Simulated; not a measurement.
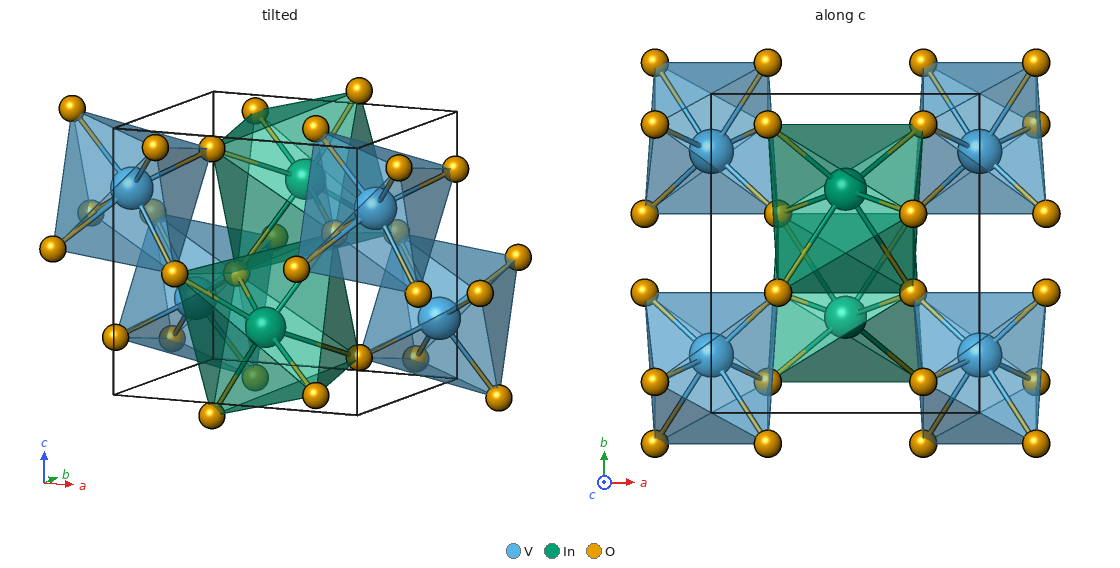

This polyhedral model is shown slightly off an axis and along the c axis. The lines enclose the conventional unit cell; boundary atoms appear with their images. A few atoms beyond the faces are included.

VInO4, space group P2/c (No. 13), a = 4.737 Å, b = 5.631 Å, c = 4.942 Å, α = 90.00°, β = 92.15°, γ = 90.00°. Origin of the cell: a structure listed in the Materials Project. Earlier steps of the study may have refined or changed the cell and positions. It was run through an electronic-structure code as a DFT input.

This one geometry was computed with an electronic-structure code (DFT, plane waves, PAW) at six levels of theory: PBE with spin-orbit coupling, dielectric-dependent PBE0 (fraction 1/eps_inf of PBE), HSE06, LDA, PBE0 and PBE. It was relaxed beforehand with r2SCAN.

Question: Which level gives the highest pressure at this volume, and what does that say about its equilibrium volume?

Answer: Highest: PBE with spin-orbit coupling (6.6 GPa) and PBE (6.6 GPa), which points to the largest equilibrium volume. Lowest, with the smallest volume: LDA (-6.5 GPa). Levels within 0.5 GPa of each other can't be told apart.

Question: How does the band gap change with the level of theory?

Answer: LDA: a gap of 1.61 eV, direct; PBE with spin-orbit coupling: a gap of 1.68 eV, direct; PBE: a gap of 1.68 eV, direct; dielectric-dependent PBE0 (fraction 1/eps_inf of PBE): a gap of 2.88 eV, direct; HSE06: a gap of 3.04 eV, direct; PBE0: a gap of 3.78 eV, direct.

Question: Collect the results in a table.

Answer:
| level | cutoff (eV) | k-mesh of the run's cell | gap (eV) | pressure (GPa) |
| --- | --- | --- | --- | --- |
| PBE with spin-orbit coupling | 420 | 6×4×6 | 1.68 | 6.6 |
| dielectric-dependent PBE0 (fraction 1/eps_inf of PBE) | 420 | 4×4×4 | 2.88 | 0.8 |
| HSE06 | 420 | 4×4×4 | 3.04 | -2.9 |
| LDA | 420 | 6×4×6 | 1.61 | -6.5 |
| PBE0 | 420 | 4×4×4 | 3.78 | -3.1 |
| PBE | 420 | 6×4×6 | 1.68 | 6.6 |

Gaps are taken on the k-mesh, the band path or extra points of each run.

Time and hardware: 6 timed runs behind this (inputs of 12 atoms) needed 4.5 s to 2.2 min of wall time each (median 75 s), on 4 threads of Intel Xeon 6975P-C (Granite Rapids). Among them: LDA single point, 4.5 s; PBE band structure, 6.8 s; PBE0 single point, 1.9 min; HSE06 single point, 1.9 min. Launch command: `dft run input.yaml --threads 4 --pin off --max-ram 7372MiB --backend cpu --events-out ev --progress --plain --runs-dir out`. This isn't a like-for-like benchmark. The hosts were shared, so the times are rough. The program was a development build.
